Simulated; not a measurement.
Consider this structure.

```
Na
1.0
     4.31806    0.00000    0.00000
     0.00000    4.31806    0.00000
     0.00000    0.00000    4.31806
Na
2
Direct
  0.00000 0.00000 0.00000
  0.50000 0.50000 0.50000
```

What would you see if this were drawn?

The element is sodium. The symmetry is that of Im-3m (No. 229), on a body-centred cubic lattice. Its structure type: body-centred cubic (W type). The cell holds two atoms. Each Na atom is coordinated by eight Na in a cubic arrangement at 3.74 Å. The bonds build a three-dimensional framework.

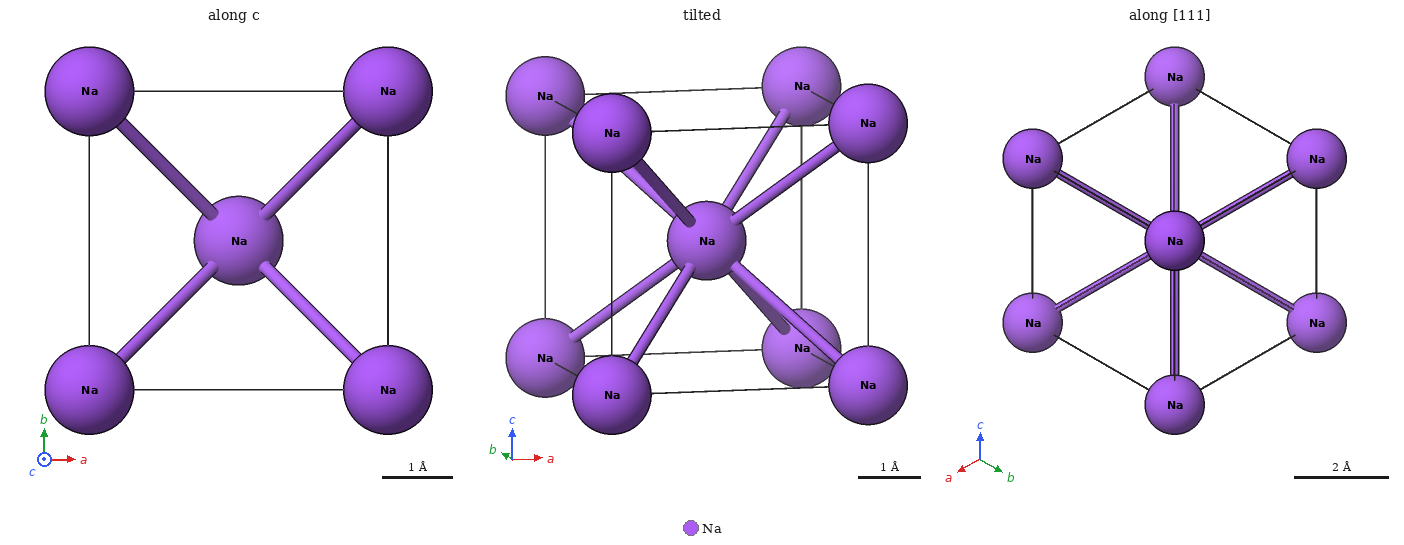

A ball-and-stick rendering, viewed along the c axis, slightly off an axis and along [111]. The conventional unit cell is drawn as a box. Colours: sodium purple.

Its origin is a measured structure from the Crystallography Open Database. The cell was then strained or its atoms displaced on purpose. A calculation with the program used it as input.

The run behind this needed 2.2 s on one thread of Intel Xeon Platinum 8375C (Ice Lake), with a peak memory of 0.3 GiB. The host was shared, so the time is rough. The program was a development build.
